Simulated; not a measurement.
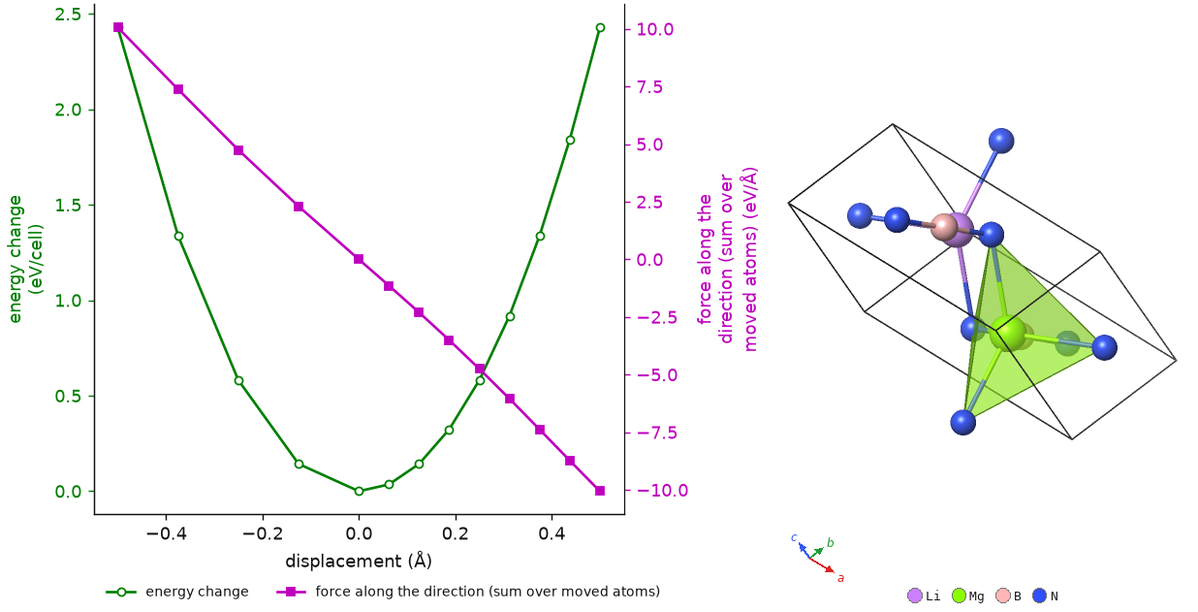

The picture above shows the energy change and force along the direction (sum over moved atoms) against displacement for LiMgBN₂, space group I-4m2 (No. 119). The cell is drawn beside the plot.

The given structure:
```
CELL_PARAMETERS angstrom
-1.90966 1.90966 4.44352
1.90966 -1.90966 4.44352
1.90966 1.90966 -4.44352
ATOMIC_POSITIONS crystal
Li 0.25000 0.75000 0.50000
Mg 0.75000 0.25000 0.50000
B 0.50000 0.50000 0.00000
N 0.65126 0.65126 0.00000
N 0.34874 0.34874 0.00000
```

How it was computed, with an electronic-structure code: all atoms of one element of a crystal moved along a line, all else fixed, by plane-wave density functional theory with PAW datasets, free energies less that of the undisturbed cell; scalar-relativistic. Level: PBE, no spin polarisation.

```tsv
setting	value
wave cutoff	420 eV
k mesh	8×8×8
occupations	Gaussian
smearing width	0.05 eV
k shift	(0, 0, 0) (mesh steps)
start	as given
moved element	N
direction	(0.7071, -0.7071, 0) (Cartesian unit vector)
```

The points at displacement −0.375, −0.125, 0.25 and 0.5 follow from computed ones by symmetry.

> Does the undistorted structure sit at the bottom of the curve?

Yes: the energy rises on both sides of the starting structure, which is therefore a minimum along this path.

> How does the force along the direction (sum over moved atoms) vary with displacement?

It falls from 10.1 eV/Å at displacement −0.5000 Å to −10.1 eV/Å at 0.5000 Å, and changes sign near 0.00 Å.

> What does the calculation give for the harmonic force constant k (E = k x²/2 near the start)?

18.2 eV/Å².

Note: reference crystal is not relaxed.

Timing: 9 of the runs behind this (PBE single point; inputs of 5 atoms) took 2.9 to 7.6 s of wall time each (median 7.1 s), on one thread (processor not recorded). The program was a development build.
